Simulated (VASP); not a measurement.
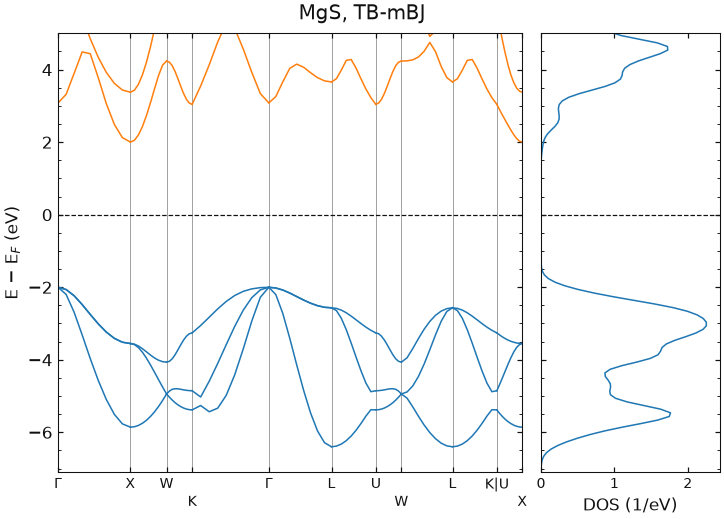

Band structure and density of states. Energies are counted from the Fermi level, put mid-gap where there is a gap. The DOS curve is built from the levels of the k mesh with Gaussians 0.55 eV wide, which also blur the band edges; ripples of that width can come from the mesh.

### What lattice type does the k path imply?

A face-centred cubic lattice: the path Γ–X–W–K–Γ–L–U–W–L–K|U–X runs through the special points of its Brillouin zone.

The material is rocksalt MgS, space group Fm-3m, 2 atoms in the primitive cell; cubic a = 5.203 Å.

Level of theory: TB-mBJ, VASP PAW PBE potentials, release 64 (S, Mg), no spin polarisation, no spin-orbit coupling, 8×8×8 k mesh, 520 eV cutoff; code VASP 6.6.1.

### What does the band structure say about the gap?

The material is gapped. The gap along this path is 4.00 eV and indirect, from the valence-band top at Γ to the conduction-band bottom at X; the smallest direct gap is 5.08 eV, at Γ.

### What are the direct gaps at Γ, U and K?

The direct gaps are 5.08 eV at Γ, 6.30 eV at U and 6.30 eV at K.

The PAW data sets were made with another functional. This is a model potential built to give gaps, with no total energy. The cell was derived from a database entry in an earlier step, so it needn't be the measured one.

Cost: the TB-mBJ band structure behind this (2 atoms in its input) took 38 s (wall time) on one MPI rank of Intel Xeon Platinum 8559C (Emerald Rapids). The command was `mpirun -np 1 vasp_std > vasp.out`. The host was shared with other jobs, which can slow a run.
